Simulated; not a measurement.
A series of calculations on MoS2

**1. Relaxation**

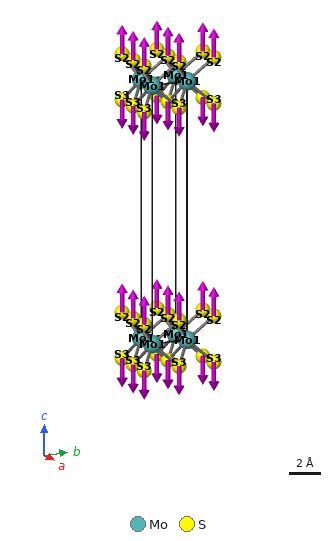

A relaxation of solid MoS2 (set up in P-6m2). The starting structure is drawn; purple arrows show the displacements (the part carried along by the change of the cell is left out), 2 times their true length.

Style: ball-and-stick. Shown: the cell of the calculation, slightly off an axis.

Method: DFT PBE+D3(BJ), scalar-relativistic, plane waves, PAW. Settings: plane-wave cutoff 420 eV; k-point mesh 12 × 12 × 2; occupations gaussian; smearing width 0.02 eV; no spin polarisation; cell and atoms relaxed; force threshold 0.005 eV/Å; at most 80 steps.

Atoms of which element are displaced furthest, and by how much?

Sulfur: up to 0.97 Å, against 0.00 Å for molybdenum.

What happened in the run?

After 29 accepted moves (35 points after the start) the energy has fallen by 63.1 meV per atom. The largest force component goes from 0.12 to 0.00025 eV/Å. Pressure: −0.40 GPa at the start and 0.04 GPa at the end. The line search rejected the trial steps at points 1, 7, 15, 16, 23 of the run, counted from 0. The SCF was repeated once at an unchanged geometry on a basis and grid sized afresh for the cell, which shifted the energy by 0.5 meV per atom at most. The largest moves relative to the cell, 0.97 Å, are those of S2 and S3. S3 goes along −c. Mo stays in place. The drawn cell changes as follows: a = b 3.184 → 3.148 Å (−1.1 %), c 17.335 → 6.685 Å (−61.4 %); the volume changes by −62.3 %. Among the contacts that change: Mo1–S2 2.405 → 2.400 Å. The space group stays P-6m2 (No. 187). The run took 5.6 min on 1 thread of Intel(R) Xeon(R) Platinum 8259CL CPU @ 2.50GHz (Skylake/Cascade Lake) (shared host), peak memory 0.53 GiB.

**2. Relaxation**

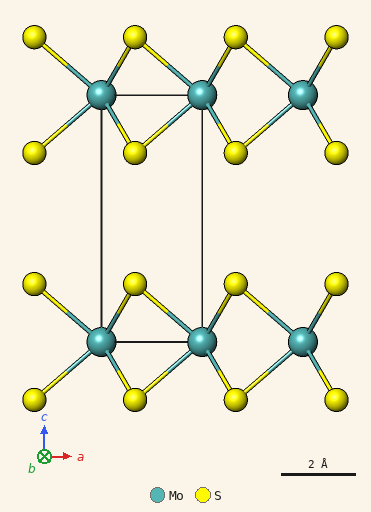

This is the input geometry for a relaxation of a crystal of MoS$_{2}$ (set up in P-6m2). A ball-and-stick model of the cell of the calculation, repeated 2 × 1 × 1 with one cell outlined, seen along the b axis.

Method: DFT PBE+D3(BJ), scalar-relativistic, plane waves, PAW.

Input file:
```yaml
crystal:
  lattice:
    - [3.1483971521, 0.0, 0.0]
    - [-1.5741985761, 2.726591915, 0.0]
    - [0.0, 0.0, 6.685047648]
  atoms:
    - { symbol: Mo, position: [0.0, 0.0, 0.0] }
    - { symbol: S, position: [0.3333333333, 0.6666666667, 0.2344789562] }
    - { symbol: S, position: [0.3333333333, 0.6666666667, 0.7655210438] }
basis:
  ecutwfc: 420
kpoints:
  mp_grid: { grid: [12, 12, 4] }
hamiltonian:
  xc: pbe
  dispersion: d3bj
scf:
  occupations: { method: gaussian, width: 0.02 }
output:
  forces: true
  stress: true
  eigenvalues: true
  write_density: true
  write_potential: true
  elf: true
  volumetric_format: npy
relax:
  adjacent_minimum: "off"
  f_tol: 0.005
  max_steps: 80
  cell: { stress_tol: 0.05 }
```

Run as
```bash
dft run input.yaml --threads 1 --pin off --max-ram 2560MiB --backend cpu --events-out ev --progress --plain --runs-dir out
```

### What does the optimiser find from here?

The largest moves relative to the cell, 0.008 Å, are those of S2 and S3. S3 goes along −c. Mo stays in place. The volume changes by −0.5 %, with a = b 3.148 → 3.150 Å (0.0 %), c 6.685 → 6.648 Å (−0.6 %). The space group stays P-6m2 (No. 187). Over 2 accepted moves (3 points after the start) the energy falls by 0.3 meV per cell of the calculation. The largest force component goes from 0.0059 to 0.0012 eV/Å. Pressure: −0.02 GPa at the start and −0.01 GPa at the end. The SCF was repeated once at an unchanged geometry on a basis and grid sized afresh for the cell, which shifted the energy by less than 0.05 meV per cell of the calculation at most.

**3. Series**

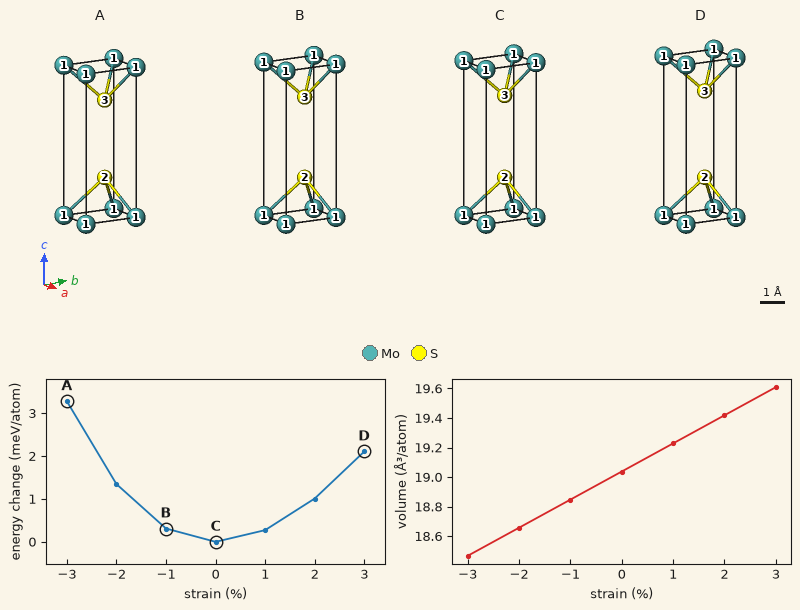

Members of a series of calculations on a crystal of MoS$_{2}$ (set up in P-6m2), marked on the first curve. A ball-and-stick model of the cell of the calculation, seen slightly off an axis.

Level of theory: DFT PBE+D3(BJ), scalar-relativistic, plane waves, PAW. Set-up: plane-wave cutoff 420 eV; k-point mesh 12 × 12 × 4; occupations gaussian; smearing width 0.02 eV; no spin polarisation.

Which kind of strain is it, and how does the structure respond?

Answer. Strain along c alone, the other axes held, atoms relaxed. A (strain −3.0 %): energy change 3.3 meV/atom, volume 18.47 Å³ per atom. B (strain −1.0 %): energy change 0.3 meV/atom, volume 18.85 Å³ per atom. C (strain 0.0 %): energy change 0.0 meV/atom, volume 19.04 Å³ per atom. D (strain 3.0 %): energy change 2.1 meV/atom, volume 19.61 Å³ per atom. The rest compares A with D. The volume changes by +6.2 %, with a = b unchanged at 3.150 Å, c 6.448 → 6.847 Å (+6.2 %). Near-neighbour distances before and after: Mo–S 2.397 → 2.402 Å.
